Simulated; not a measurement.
# Calculations on GePt

Part 1: Relaxation

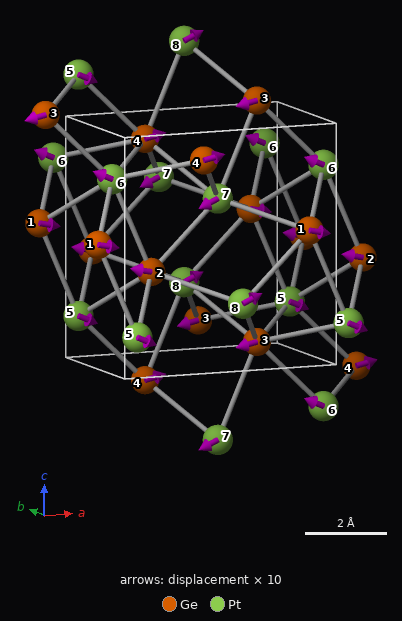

This is a relaxation of a crystal of GePt (set up in Pnma). The starting structure is drawn; purple arrows show the displacements, 10 times their true length.

Style: ball-and-stick. Shown: the cell of the calculation, slightly off an axis.

Level of theory: DFT PBEsol, scalar-relativistic, plane waves, PAW.

The input:
```yaml
crystal:
  lattice:
    - [5.732, 0.0, 0.0]
    - [0.0, 3.701, 0.0]
    - [0.0, 0.0, 6.088]
  atoms:
    - { symbol: Ge, position: [0.805, 0.75, 0.59] }
    - { symbol: Ge, position: [0.195, 0.25, 0.41] }
    - { symbol: Ge, position: [0.695, 0.25, 0.09] }
    - { symbol: Ge, position: [0.305, 0.75, 0.91] }
    - { symbol: Pt, position: [0.99, 0.75, 0.195] }
    - { symbol: Pt, position: [0.01, 0.25, 0.805] }
    - { symbol: Pt, position: [0.51, 0.25, 0.695] }
    - { symbol: Pt, position: [0.49, 0.75, 0.305] }
basis:
  ecutwfc: 420
kpoints:
  mp_grid: { grid: [6, 10, 6] }
hamiltonian:
  xc: pbesol
scf:
  occupations: { method: gaussian, width: 0.1 }
output:
  forces: true
  stress: true
  eigenvalues: true
  write_density: true
  write_potential: true
  elf: true
  volumetric_format: npy
relax:
  adjacent_minimum: "off"
  f_tol: 0.005
  max_steps: 80
  cell: { stress_tol: 0.05 }
```

Run as
```bash
dft run input.yaml --threads 2 --pin off --max-ram 5120MiB --backend cpu --events-out ev --progress --plain --runs-dir out
```

### What did the optimiser do to the structure, and how much energy did it gain?

The largest moves relative to the cell, 0.060 Å, are those of Ge1, Ge2, Ge3 and Ge4. Ge1 goes roughly along [3 0 −1]. Largest moves by element: Ge 0.060 Å, Pt 0.058 Å. Cell: a 5.732 → 5.741 Å (+0.2 %), b 3.701 → 3.700 Å (0.0 %), c 6.088 → 6.092 Å (+0.1 %). Volume +0.2 %. Near-neighbour distances that change, for instance: Ge1–Pt7 2.587 → 2.660 Å, Ge1–Pt6 2.553 → 2.524 Å, Ge1–Pt8 2.504 → 2.486 Å, Ge1–Pt5 2.628 → 2.639 Å. Bond angles that change, for instance: Ge1–Pt6–Ge4 161.1° → 157.3°, Pt5–Ge3–Pt5 91.3° → 88.1°, Ge4–Pt6–Ge4 91.3° → 88.1°. The space group stays Pnma (No. 62). After 5 accepted moves (6 points after the start) the energy has fallen by 8.6 meV per atom. The largest force component goes from 0.36 to 0.00085 eV/Å. The pressure goes from 0.92 to 0.00 GPa. The SCF was repeated once at an unchanged geometry on a basis and grid sized afresh for the cell, which shifted the energy by less than 0.05 meV per atom at most.

Part 2: Relaxation

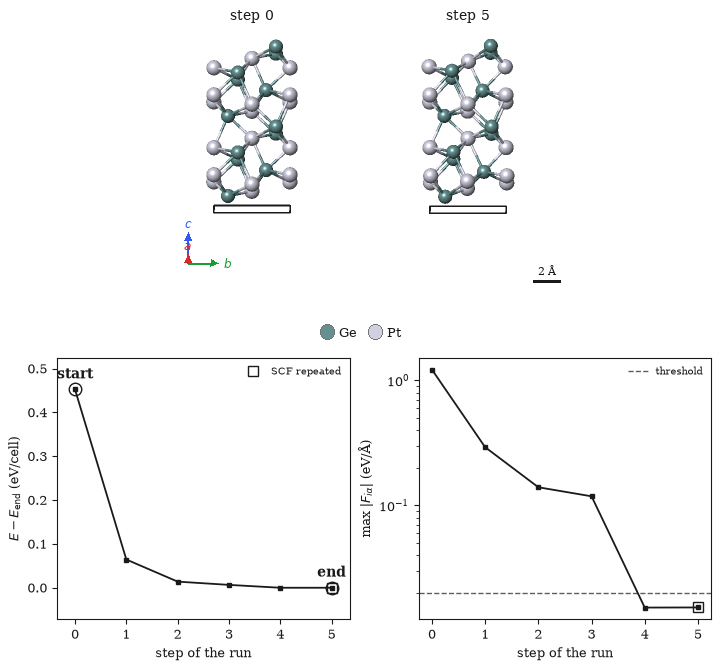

First and last geometry of a relaxation of a slab of composition GePt (cut from the Pnma phase), with the history of the run. A ball-and-stick model of the cell of the calculation, outlined in the plane, without the vacuum (origin shifted), seen from a free direction.

Case: (0 0 1) slab, atoms relaxed. The slab is the (0 0 1) face of GePt.

Level of theory: DFT PBEsol, scalar-relativistic, plane waves, PAW. (plane-wave cutoff 420 eV; k-point mesh 9 × 6 × 1; occupations gaussian; smearing width 0.1 eV; no spin polarisation; dipole correction; atoms relaxed in a fixed cell; force threshold 0.02 eV/Å; at most 60 steps)

Question: Read the history and describe the run.

Answer: It converged. The largest moves relative to the structure's centre, 0.23 Å, are those of Pt atoms. Largest moves by element: Pt 0.23 Å, Ge 0.20 Å. The cell stays as it was. Near-neighbour distances that change, for instance: Ge–Pt 2.639 → 2.808 Å, Ge–Pt 2.639 → 2.479 Å, Ge–Pt 2.524 → 2.444 Å, Ge–Pt 2.660 → 2.591 Å. Among the angles between lasting bonds that change: Ge–Pt–Ge 157.3° → 171.6°, Pt–Ge–Pt 132.1° → 142.3°, Pt–Ge–Pt 108.6° → 98.5°. Over 4 accepted moves (5 points after the start) the energy falls by 0.452 eV per cell of the calculation. The largest force component goes from 1.2 to 0.015 eV/Å. 1 step only repeated the SCF at the same geometry.

| step | E − E(0), meV/atom | largest force component, eV/Å | note |
| --- | --- | --- | --- |
| 0 | 0.00 | 1.2212 |  |
| 1 | -24.25 | 0.2926 |  |
| 2 | -27.40 | 0.1398 |  |
| 3 | -27.87 | 0.1184 |  |
| 4 | -28.28 | 0.0152 |  |
| 5 | -28.28 | 0.0153 | same geometry, SCF repeated |

Part 3: A change

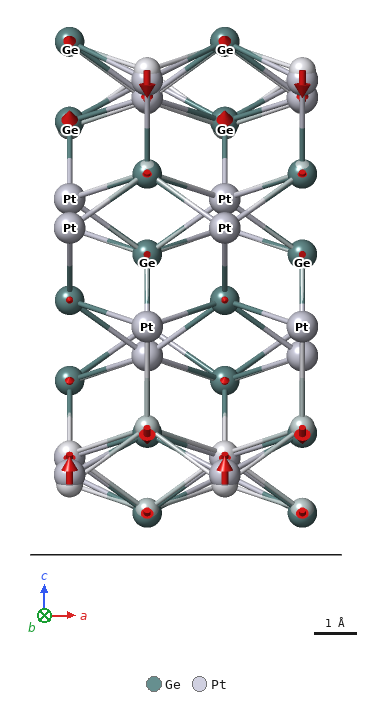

A (0 0 1) slab of GePt as cut from the relaxed bulk, drawn pale, and a changed version of it, drawn solid. The red arrows show how the atoms are displaced, magnified 3 times. The picture is a ball-and-stick view of the 2 × 1 repeat of the cell, outlined in the plane, without the vacuum, seen along the b axis.

Level of theory: DFT PBEsol, scalar-relativistic, plane waves, PAW. Settings: plane-wave cutoff 420 eV; occupations gaussian; smearing width 0.1 eV; no spin polarisation. The k-mesh is chosen for each cell (9×6×6, 9×6×1).

**Describe the change and its computed effect.**

The atoms of the slab are relaxed at the bulk's in-plane cell. The surface energy (mean of the two faces) falls from 1.54 to 1.37 J/m². The top spacing, between the Ge and Pt planes, goes from 0.63 to 0.91 Å (+45.2 %), the bottom one (Ge to Pt) from 0.63 to 0.91 Å (+45.2 %). The lattice vectors keep their values. The largest moves relative to the structure's centre, 0.23 Å, are those of Pt atoms. Largest moves by element: Pt 0.23 Å, Ge 0.20 Å. Among the bonded contacts that change: Ge–Pt 2.639 → 2.479 to 2.808 Å, Ge–Pt 2.524 → 2.444 to 2.528 Å, Ge–Pt 2.660 → 2.591 to 2.656 Å, Ge–Pt 2.486 → 2.487 to 2.502 Å.

Wall-clock times, where recorded: PBEsol single point (2 runs, 8 to 16 atoms), 14 s to 1.7 min each; PBEsol relaxation (16 atoms), 8.2 min. They ran on 2 threads of Intel Xeon Platinum 8488C (Sapphire Rapids). This isn't a like-for-like benchmark. The hosts were shared with other jobs. The program was a development build.
